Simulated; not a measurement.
**Na2Ti2Sb2O: density, localisation and related maps**

```
CELL_PARAMETERS angstrom
4.18094 0.00000 0.00000
0.00000 4.18094 0.00000
0.00000 0.00000 16.67095
ATOMIC_POSITIONS crystal
Sb 0.00000 0.00000 0.12149
Sb 0.50000 0.50000 0.62149
Sb 0.00000 0.00000 0.87851
Sb 0.50000 0.50000 0.37851
Na 0.00000 0.00000 0.31880
Na 0.50000 0.50000 0.81880
Na 0.00000 0.00000 0.68120
Na 0.50000 0.50000 0.18120
Ti 0.00000 0.50000 0.00000
Ti 0.50000 0.00000 0.50000
Ti 0.50000 0.00000 0.00000
Ti 0.00000 0.50000 0.50000
O 0.00000 0.00000 0.50000
O 0.50000 0.50000 0.00000
```

Space group I4/mmm; computed without spin polarisation.

Method: DFT, PAW plane waves, PBE.

The density is the valence pseudo-density of a PAW calculation; it isn't the true density close to the nuclei.

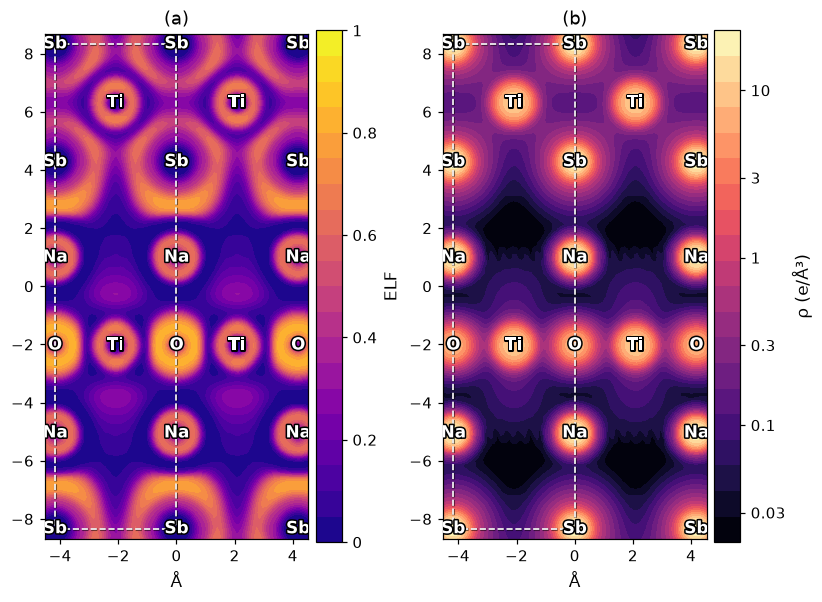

Figure 1. (a) electron localisation function; (b) valence electron density on the (010) plane of the conventional cell.

### Interpret the plot.

Atoms in the plane: Sb, Na, Ti and O. Ti–O (2.09 Å): ρ is about 0.48 e/Å³ halfway; the ELF peaks at about 0.80 in the valence shell of O, 0.6 Å from its nucleus, and is about 0.15 at the midpoint; no localised pair shows between them. Ti–Sb (2.91 Å): ρ at the midpoint is about 0.27 e/Å³; the ELF reaches about 0.60 near the midpoint. Na–Sb (3.29 Å): the density is about 0.13 e/Å³ at the midpoint; the ELF peaks at about 0.80 in the valence shell of Sb, 1.5 Å from its nucleus, and is about 0.75 at the midpoint. Between the atoms the lowest density in this plane is 0.02 e/Å³. The features right at Na and Ti lie inside the PAW spheres, where the map follows smoothed inner orbitals and isn't to be read closely.

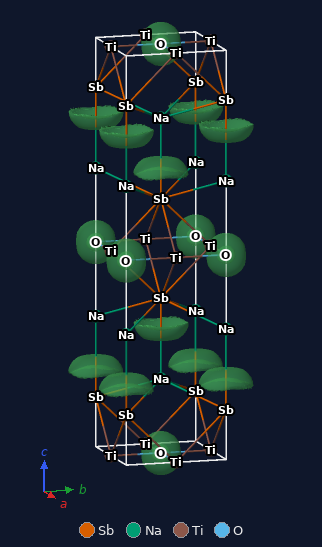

Figure 2. Isosurface of the ELF at 0.7 (green), seen slightly off an axis. Core shells and regions of very low density are left out. Sticks mark near contacts.

### What do the ELF domains correspond to?

The ELF exceeds this value in four lobes of the valence shell of Sb pointing towards Na and two regions wrapped around O (the valence shell of each), counted in one cell of 14 atoms. Any copies at cell faces, edges or corners count once.

### Does the calculation make it a metal, or give it a gap?

It has no gap at the Fermi level in this calculation; for some compounds with open d or f shells that is a failure of the functional, or of the magnetic order tried, and not a property.

### How much charge does the calculation move between the atoms?

Electrons move from Na and Ti towards Sb and O. Bader charges: Sb −1.44, Na +0.79, Ti +1.33 and O −1.37 e.

Timing: the run behind this (7 atoms in its input) needed 85 s (wall time) on one thread (processor not recorded). Launch command: `dft run input.yaml --threads 1 --pin off --max-ram 2560MiB --backend cpu --events-out ev --progress --plain --runs-dir out`. The program was a development build.
